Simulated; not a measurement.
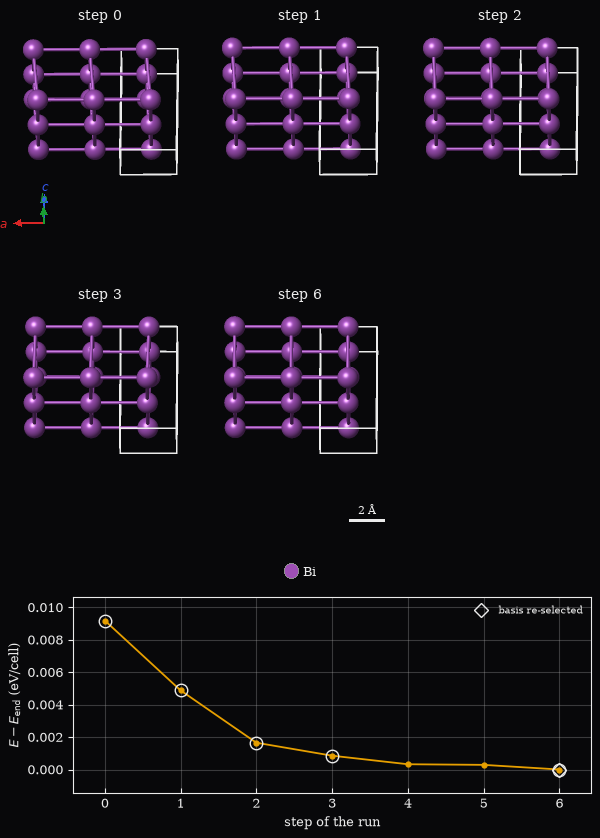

Frames of a relaxation of a crystal of Bi (set up in P2/m), marked on the history of the run. A ball-and-stick model of the cell of the calculation, repeated 3 × 2 × 1 with one cell outlined, seen from a free direction.

All numbers below come from DFT r2SCAN, scalar-relativistic, plane waves, PAW.

The input:
```yaml
crystal:
  lattice:
    - [3.238376246, 0.0, 0.0]
    - [0.0, 3.22164332, 0.0]
    - [-0.0804548793, 0.0, 6.4438887882]
  atoms:
    - { symbol: Bi, position: [0.45575275, 0.0, 0.25042211] }
    - { symbol: Bi, position: [0.54424725, 0.0, 0.74957789] }
basis:
  ecutwfc: 500
kpoints:
  mp_grid: { grid: [14, 14, 8] }
hamiltonian:
  xc: r2scan
scf:
  occupations: { method: gaussian, width: 0.1 }
output:
  forces: true
  stress: true
  eigenvalues: true
  write_density: true
  write_potential: true
  elf: true
  volumetric_format: npy
relax:
  adjacent_minimum: "off"
  f_tol: 0.005
  max_steps: 80
  cell: { stress_tol: 0.05 }
```

Command:
```bash
dft run input.yaml --threads 1 --pin off --max-ram 2560MiB --backend cpu --events-out ev --progress --plain --runs-dir out
```

What happens along the run?

The largest moves relative to the cell, 0.14 Å, are those of Bi1 and Bi2. Bi1 goes along +a. The drawn cell changes as follows: a 3.238 → 3.252 Å (+0.4 %), b 3.222 → 3.252 Å (+0.9 %), c 6.444 → 6.504 Å (+0.9 %), β 90.7° → 90.0°; the volume changes by +2.3 %. Among the contacts that change: Bi1–Bi1 3.222 → 3.252 Å, Bi1–Bi2 3.226 → 3.252 Å. Bond angles that change, for instance: Bi2–Bi1–Bi2 169.8° → 180.0°, Bi1–Bi1–Bi2 95.8° → 89.9°, Bi1–Bi1–Bi2 84.2° → 90.1°. The space group (tolerance 0.01 Å) goes from P2/m (No. 10) to Pm-3m (No. 221). The energy falls by 9.2 meV per cell of the calculation in 5 accepted moves (6 points after the start). Largest force component: 0.014 eV/Å at the start, 0.00051 eV/Å at the end. Pressure: 1.14 GPa at the start and 0.01 GPa at the end. At 1 point the geometry stayed and the basis and grid were re-selected for the new cell (energy shift of 0.3 meV per cell of the calculation at most each time). Energy changes below include the shifts from bases selected anew. From step 0 to 1: Bi atoms move most (0.03 Å), volume +3.6 %, energy −4.3 meV per cell of the calculation. From step 1 to 2: Bi atoms move most (0.04 Å), volume −1.0 %, energy −3.2 meV per cell of the calculation. From step 2 to 3: Bi atoms move most (0.12 Å), volume −0.2 %, energy −0.8 meV per cell of the calculation. From step 3 to 6: Bi atoms move most (0.04 Å), energy −0.9 meV per cell of the calculation.

```json
{"step": "0", "E − E(0), meV/atom": "0.00", "largest force component, eV/Å": "0.0135", "pressure, GPa": "1.14", "volume, Å³/atom": "33.614", "note": ""}
{"step": "1", "E − E(0), meV/atom": "-2.15", "largest force component, eV/Å": "0.0200", "pressure, GPa": "-0.65", "volume, Å³/atom": "34.811", "note": ""}
{"step": "2", "E − E(0), meV/atom": "-3.77", "largest force component, eV/Å": "0.0144", "pressure, GPa": "-0.13", "volume, Å³/atom": "34.462", "note": ""}
{"step": "3", "E − E(0), meV/atom": "-4.17", "largest force component, eV/Å": "0.0104", "pressure, GPa": "-0.02", "volume, Å³/atom": "34.395", "note": ""}
{"step": "4", "E − E(0), meV/atom": "-4.43", "largest force component, eV/Å": "0.0027", "pressure, GPa": "-0.01", "volume, Å³/atom": "34.393", "note": ""}
{"step": "5", "E − E(0), meV/atom": "-4.45", "largest force component, eV/Å": "0.0005", "pressure, GPa": "0.00", "volume, Å³/atom": "34.388", "note": ""}
{"step": "6", "E − E(0), meV/atom": "-4.59", "largest force component, eV/Å": "0.0005", "pressure, GPa": "0.01", "volume, Å³/atom": "34.388", "note": "same geometry, new basis"}
```

Timing: the r2SCAN cell relaxation behind this (2 atoms in its input) took 10 min on one thread (processor not recorded). The program was a development build.
